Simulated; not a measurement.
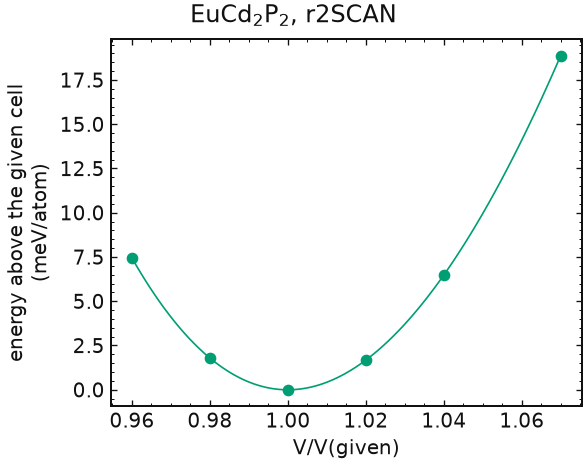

The figure shows the energy above the given cell against V/V(given) for EuCd₂P₂, space group P-3m1 (No. 164).

The given structure:
```
Cd Eu P
1.0
     4.33502    0.00000    0.00000
    -2.16751    3.75423    0.00000
     0.00000    0.00000    7.11511
Cd Eu P
2 1 2
Direct
  0.66667 0.33333 0.36182
  0.33333 0.66667 0.63818
  0.00000 0.00000 0.00000
  0.66667 0.33333 0.75296
  0.33333 0.66667 0.24704
```

Calculation: plane-wave density functional theory, PAW datasets, Gaussian smearing 0.05 eV: equation of state, the given cell scaled in volume with shape and atoms relaxed at each volume (as far as symmetry leaves them free); third-order Birch-Murnaghan fit. Level: r2SCAN, collinear spin. The state reached is ferromagnetic.

PAW set soft_2; wave cutoff 500 eV; k mesh 8×8×4.

V(given) is 23.16 Å³/atom.

From this curve and the settings, what does the calculation give for the pressure, largest site moment and gap on the k mesh at the same points?

The pressure falls from 2.672 GPa at V/V(given) 0.96 to −3.523 GPa at 1.07, and changes sign near 1.00. The largest site moment rises from 6.812 μB at V/V(given) 0.96 to 6.870 μB at 1.07. The gap on the k mesh is zero at V/V(given) 1.02, 1.04 and 1.07 and open elsewhere, at most 0.043 eV at 1.00.

```json
{"V/V(given)": "0.96", "pressure (GPa)": "2.672", "largest site moment (μB)": "6.812", "gap on the k mesh (eV)": "0.011"}
{"V/V(given)": "0.98", "pressure (GPa)": "1.264", "largest site moment (μB)": "6.824", "gap on the k mesh (eV)": "0.036"}
{"V/V(given)": "1.00", "pressure (GPa)": "0.008", "largest site moment (μB)": "6.836", "gap on the k mesh (eV)": "0.043"}
{"V/V(given)": "1.02", "pressure (GPa)": "-1.143", "largest site moment (μB)": "6.846", "gap on the k mesh (eV)": "0.000"}
{"V/V(given)": "1.04", "pressure (GPa)": "-2.169", "largest site moment (μB)": "6.856", "gap on the k mesh (eV)": "0.000"}
{"V/V(given)": "1.07", "pressure (GPa)": "-3.523", "largest site moment (μB)": "6.870", "gap on the k mesh (eV)": "0.000"}
```

Limits of the calculation: not tested for a lower state.

Run times: 6 of the runs behind this (inputs of 5 atoms) needed 79 to 87 s of wall time each (median 83 s), on 4 threads of Arm Neoverse V1. Launch command: `dft run input.yaml --threads 4 --pin off --max-ram 7168MiB --backend cpu --events-out ev --progress --plain --runs-dir out`. The hosts were shared, so the times are rough. The program was a development build.
